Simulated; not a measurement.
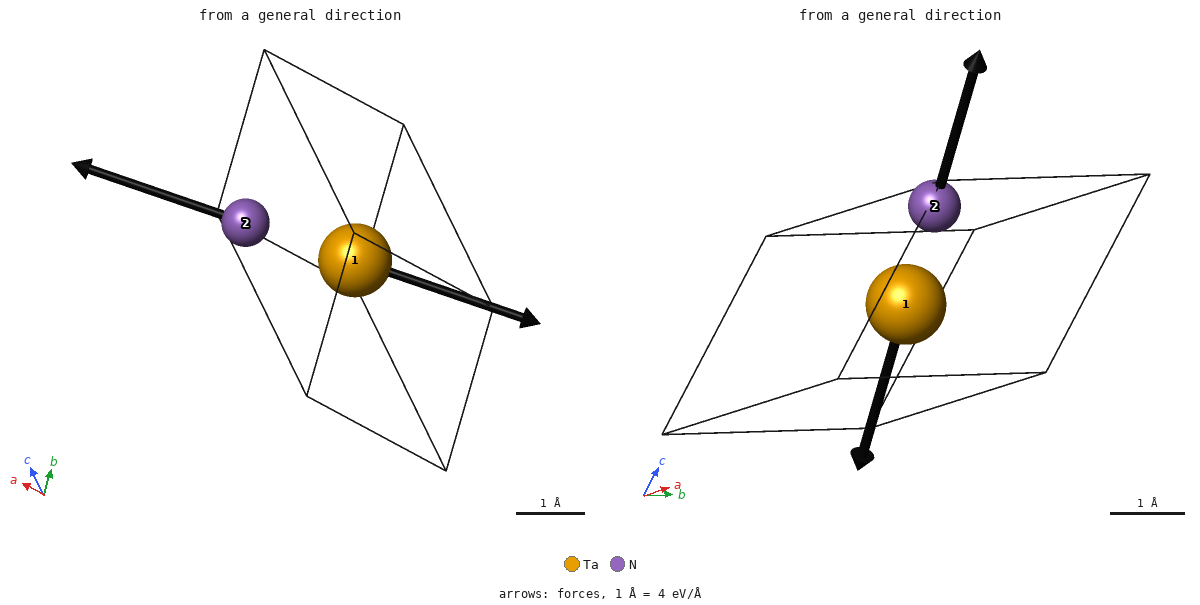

Spheres-only representation of a periodic structure, projected from two general directions. Lines trace the edges of the simulation cell. The arrows are the computed forces on the atoms.

System: TaN. All computed values are from the program, DFT PBEsol, scalar-relativistic, plane waves, PAW. Settings: a cutoff energy of 420 eV, the zone sampled with 18×18×18 points, Gaussian smearing of 0.15 eV, no spin polarisation.

> Would an optimiser stop at this geometry?

No. The atoms still feel forces of up to about 9.7 eV/Å, far above a usual threshold of 0.01 to 0.03 eV/Å.

> Name the atom under the greatest force.

Ta1 and N2, about 9.7 eV/Å.

The structure was taken from a structure as deposited in the Crystallography Open Database. The cell was then strained or its atoms displaced on purpose. The program was used for an electronic-structure calculation on it.

Time and hardware: the PBEsol single point behind this (2 atoms in its input) took 7.7 s of wall time on one thread of Intel Xeon Platinum 8488C (Sapphire Rapids), with a peak memory of 0.5 GiB. The host was shared, and the program was a development build.
